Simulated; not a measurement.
System: AlRu (space group Pm-3m).

Method: plane-wave DFT, no spin polarisation; energies at scaled volumes of the given cell, shape and fractions fixed, counted from the fit's minimum, third-order Birch-Murnaghan fit. All runs: no spin polarisation.

```tsv
setting	value
k mesh	9×9×9
occupations	Fermi–Dirac
smearing width	0.05 eV
potentials	built-in PAW
```

Settings that differ: r2SCAN: density cutoff 2000 eV, wave cutoff 500 eV; LDA: density cutoff 1680 eV, wave cutoff 420 eV; PBE: density cutoff 1680 eV, wave cutoff 420 eV.

Predict the pressure against volume, with one curve for each functional. The cases: r2SCAN; LDA; PBE.

The fitted equilibrium volumes, smallest first, are LDA 12.883, r2SCAN 13.261, PBE 13.550 Å³/atom. The fitted bulk moduli, smallest first, are PBE 203.9, r2SCAN 221.3, LDA 232.3 GPa. For r2SCAN, the pressure falls from 13.02 GPa at volume 12.58 Å³/atom to −12.91 GPa at 14.19 Å³/atom, and changes sign near 13.27 Å³/atom. For LDA, the pressure falls from 5.76 GPa at volume 12.58 Å³/atom to −18.13 GPa at 14.19 Å³/atom, and changes sign near 12.88 Å³/atom. For PBE, the pressure falls from 17.76 GPa at volume 12.58 Å³/atom to −8.49 GPa at 14.19 Å³/atom, and changes sign near 13.55 Å³/atom.

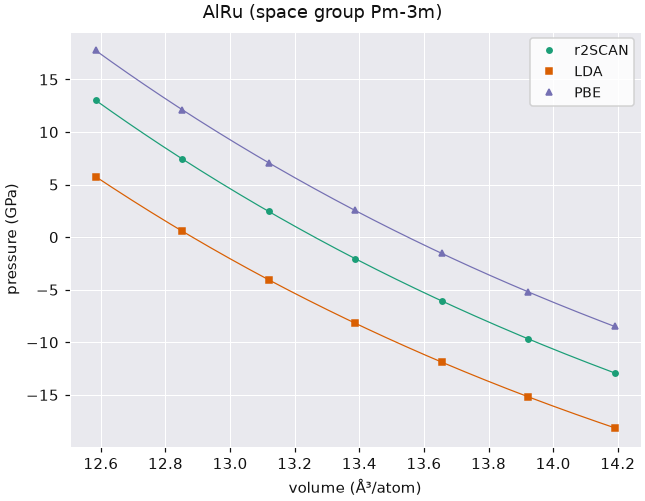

Time and hardware: 24 timed runs behind this (inputs of 2 atoms) took 0.54 to 10 s of wall time each (median 0.95 s), on 2 threads of Arm Neoverse V1 or Intel Xeon at 2.7 GHz. Among them: PBE single point (7 runs), 0.54 to 0.78 s each; r2SCAN equation of state, 10 s. Each time covers all that its run computed. The hosts were shared, and the program was a development build.
